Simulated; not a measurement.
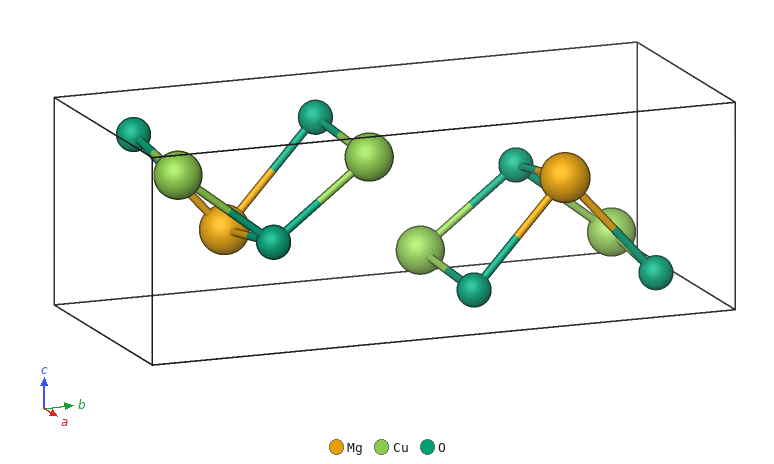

View slightly off an axis, drawn as a ball-and-stick model. The edges of the simulation cell are marked.

```cif
data_structure
_symmetry_space_group_name_H-M 'P 1'
_symmetry_Int_Tables_number 1
_cell_length_a 4.0347
_cell_length_b 9.4312
_cell_length_c 3.2177
_cell_angle_alpha 90.000
_cell_angle_beta 90.000
_cell_angle_gamma 90.000
_cell_volume 122.44
loop_
_atom_site_label
_atom_site_type_symbol
_atom_site_fract_x
_atom_site_fract_y
_atom_site_fract_z
_atom_site_occupancy
Mg1 Mg 0.25000 0.25000 0.36900 1
Mg2 Mg 0.75000 0.75000 0.63100 1
Cu1 Cu 0.75000 0.08600 0.82000 1
Cu2 Cu 0.75000 0.41400 0.82000 1
Cu3 Cu 0.25000 0.91400 0.18000 1
Cu4 Cu 0.25000 0.58600 0.18000 1
O1 O 0.75000 0.25000 0.45300 1
O2 O 0.25000 0.75000 0.54700 1
O3 O 0.25000 0.09400 0.86900 1
O4 O 0.25000 0.40600 0.86900 1
O5 O 0.75000 0.90600 0.13100 1
O6 O 0.75000 0.59400 0.13100 1
```

Calculation details: DFT, PAW plane waves, PBE+U; plane waves to 420 eV, the zone sampled with 5×2×6 points, Fermi-Dirac smearing of 0.1 eV, U_eff = 2.45 eV on Cu d, collinear spins.

### Give the magnetic order and the moments.

In the lowest state found: ferromagnetic (within this cell). Site moments: 4 Cu +0.4 μB. The net spin moment of the whole cell is 2.6 μB, including what lies between the atoms and on sites without an arrow.

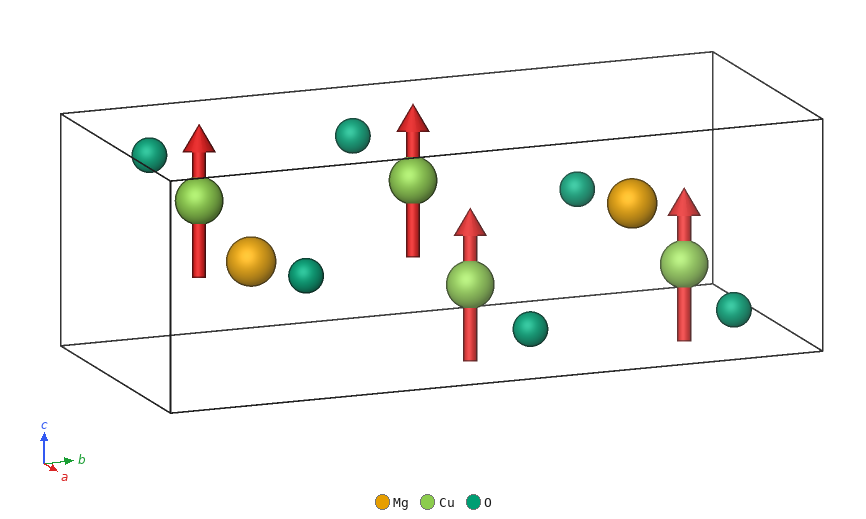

Arrows are the site magnetic moments above 0.25 μB (those induced on non-metal atoms are left out); longer means larger, and red and blue are up and down (without spin-orbit coupling the axis itself is arbitrary).

This is a structure as deposited in the Crystallography Open Database, scaled to 102.6 % of the listed volume, not relaxed. The program was used for an electronic-structure calculation on it.

The run behind this (12 atoms in its input) took 60 s of wall time on 2 threads (processor not recorded). The program was a development build.
